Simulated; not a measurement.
The input:

```yaml
crystal:
  lattice:
    - [3.355005, 0.0, 0.0]
    - [0.0, 5.674104, 0.0]
    - [0.0, 0.0, 4.22197]
  atoms:
    - { symbol: Sn, position: [0.5, 0.768091, 0.013144] }
    - { symbol: Sn, position: [0.0, 0.231909, 0.513144] }
    - { symbol: O, position: [0.5, 0.10875, 0.236857] }
    - { symbol: O, position: [0.0, 0.89125, 0.736857] }
hamiltonian:
  xc: pbesol
  pseudopotentials: { kind: paw_fr }
magnetization:
  noncollinear: true
  spin_orbit: true
kpoints:
  mp_grid: { grid: [8, 5, 6] }
  band_path:
    path:
      - [[0.0, 0.0, 0.0], [-0.5, 0.0, 0.0], [-0.5, 0.0, -0.5], [0.0, 0.0, -0.5], [0.0, 0.0, 0.0], [0.0, -0.5, 0.0], [-0.5, -0.5, 0.0], [-0.5, -0.5, -0.5], [0.0, -0.5, -0.5], [0.0, -0.5, 0.0]]
      - [[0.0, 0.0, -0.5], [0.0, -0.5, -0.5]]
      - [[-0.5, -0.5, 0.0], [-0.5, 0.0, 0.0]]
      - [[-0.5, 0.0, -0.5], [-0.5, -0.5, -0.5]]
    npoints: 14
scf:
  occupations: { method: fermi_dirac, width: 0.05 }
  n_extra_bands: 10
output:
  forces: true
  stress: true
  eigenvalues: true
  fatbands: false
  write_density: true
  write_potential: true
  elf: true
  volumetric_format: npy
```

System: SnO, space group Pmn2_1, 4 atoms in the cell.

Method: PBEsol, built-in PAW, spin-orbit coupling, no magnetisation, 8×5×6 k mesh, 420 eV cutoff.

What does the calculation give for the electronic structure? The path is Γ–X–S–Y–Γ–Z–U–R–T–Z|Y–T|U–X|S–R.

A semiconductor. The gap along this path is 1.23 eV and indirect, from the valence-band top at Γ to the conduction-band bottom between Z and U; the smallest direct gap is 1.85 eV, between Z and U. The top valence band spans 1.7 eV and the lowest conduction band 2.4 eV. The direct gaps are 2.76 eV at R, 2.66 eV at U and 4.62 eV at Z.

The PAW data sets were made with another functional. LDA, GGA and most meta-GGA functionals understate gaps. The cell is at −3 GPa in this functional. The usual form of SnO is litharge (tetragonal). In reduced coordinates of the cell that was run, X is (−0.5, 0, 0), S is (−0.5, 0, −0.5), Y is (0, 0, −0.5), Z is (0, −0.5, 0), U is (−0.5, −0.5, 0), R is (−0.5, −0.5, −0.5) and T is (0, −0.5, −0.5).

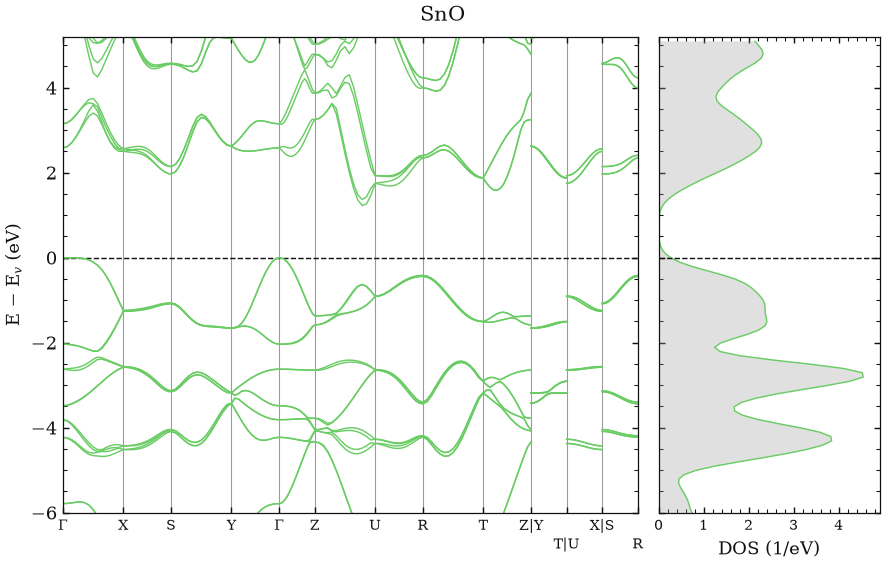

Band structure and density of states. Energies are counted from the top of the valence band. The DOS curve is built from the levels of the k mesh with Gaussians 0.55 eV wide, which also blur the band edges; ripples of that width can come from the mesh.

The PBEsol band structure with spin-orbit coupling behind this (4 atoms in its input) took 78 s of wall time on 2 threads of Arm Neoverse V2, with a peak memory of 1 GiB. Launch command: `dft run input.yaml --threads 2 --pin off --max-ram 5632MiB --backend cpu --events-out ev --progress --plain --runs-dir out`. The host was shared, so the time is rough. The program was a development build.
